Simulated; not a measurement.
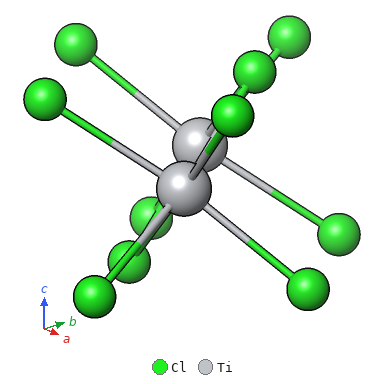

System: TiCl₃ (a slab or sheet, periodic in two directions). The picture shows the slab (repeated in the plane, vacuum cut away).

The given structure:
```yaml
crystal:
  lattice:
    - [5.92691, 0.00000, 0.00000]
    - [-2.96346, 5.19249, 0.00000]
    - [0.00000, 0.00000, 31.77084]
  atoms:
    - { symbol: Cl, position: [0.34454, 0.34432, 0.45413] }
    - { symbol: Cl, position: [0.00022, 0.65568, 0.45413] }
    - { symbol: Cl, position: [0.66043, 0.00000, 0.45847] }
    - { symbol: Ti, position: [0.32544, 0.64622, 0.50000] }
    - { symbol: Ti, position: [0.67922, 0.35378, 0.50000] }
    - { symbol: Cl, position: [0.34423, 0.00000, 0.54153] }
    - { symbol: Cl, position: [0.00443, 0.34432, 0.54587] }
    - { symbol: Cl, position: [0.66012, 0.65568, 0.54587] }
```

One of the inputs:
```
crystal:
  lattice:
    - [5.9269110611, 0.0, 0.0]
    - [-2.9634555306, 5.1924939305, 0.0]
    - [0.0, 0.0, 31.7708374714]
  atoms:
    - { symbol: Cl, position: [0.3445379067, 0.3443158087, 0.4541311223] }
    - { symbol: Cl, position: [0.000222098, 0.6556841913, 0.4541311223] }
    - { symbol: Cl, position: [0.660426301, 0.0, 0.4584747462] }
    - { symbol: Ti, position: [0.3254370209, 0.6462171429, 0.5], spin: 0.81 }
    - { symbol: Ti, position: [0.679219878, 0.3537828571, 0.5], spin: 0.81 }
    - { symbol: Cl, position: [0.3442305979, 0.0, 0.5415252538] }
    - { symbol: Cl, position: [0.0044348009, 0.3443158087, 0.5458688777] }
    - { symbol: Cl, position: [0.6601189923, 0.6556841913, 0.5458688777] }
  periodic: [true, true, false]
basis:
  ecutwfc: 420
kpoints:
  mp_grid: { grid: [8, 8, 1] }
  band_path:
    path:
      - [0, 0, 0]
      - [0.5, 0, 0]
      - [0.5, 0.5, 0]
      - [0, 0.5, 0]
      - [0, 0, 0]
      - [0.5, 0.5, 0]
    npoints: 8
hamiltonian:
  xc: pbe
  dispersion: d3bj
scf:
  occupations: { method: gaussian, width: 0.1 }
output:
  forces: true
  stress: true
  eigenvalues: true
  populations: true
  write_density: true
  write_potential: true
  elf: true
  volumetric_format: npy
magnetization:
  spin_polarized: true
efield:
  axis: 3
  amplitude: -0.2
```

Run as:
```bash
dft run input.yaml --threads 4 --pin off --max-ram 10240MiB --backend cpu --events-out ev --progress --plain --runs-dir out
```

Calculation: a free-standing sheet in an external electric field along +c, atoms held, the sheet is isolated along c, plane waves with PAW datasets, Γ-centred k mesh. Level: PBE with D3(BJ), collinear spin.

- wave cutoff: 420 eV
- k mesh: 8×8×1
- occupations: Gaussian
- smearing width: 0.1 eV
- cell kind: slab
- boundary: isolated

Predict the energy change against field along the normal. The field along the normal takes the values −0.20, 0.00, 0.10, 0.20, 0.35 V/Å.

A parabola through the points at small field, E = −pF − αF²/2, gives a polarisability α of 0.72 e·Å²/V per cell and a dipole p of 0.000 e·Å, zero within the fit. Among the computed points the energy change is highest at 0.00 V/Å and falls on both sides, to −14.33 meV/cell at −0.20 V/Å and −43.90 meV/cell at 0.35 V/Å, as the field polarises the system.

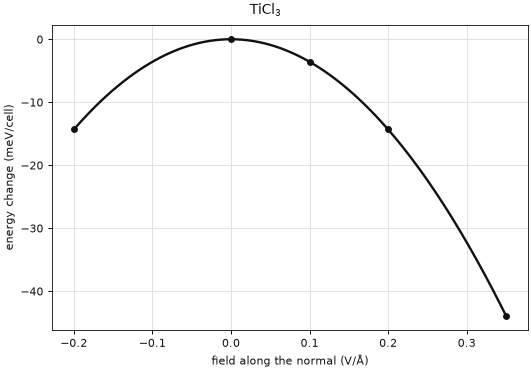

Caveats: xc potential rough in thin density.

Run times: 4 timed runs behind this (PBE+D3(BJ) single point; inputs of 8 atoms) took 90 s to 1.8 min of wall time each, on 4 threads of AMD EPYC 7R43 (Zen 3). The hosts were shared, and the program was a development build.
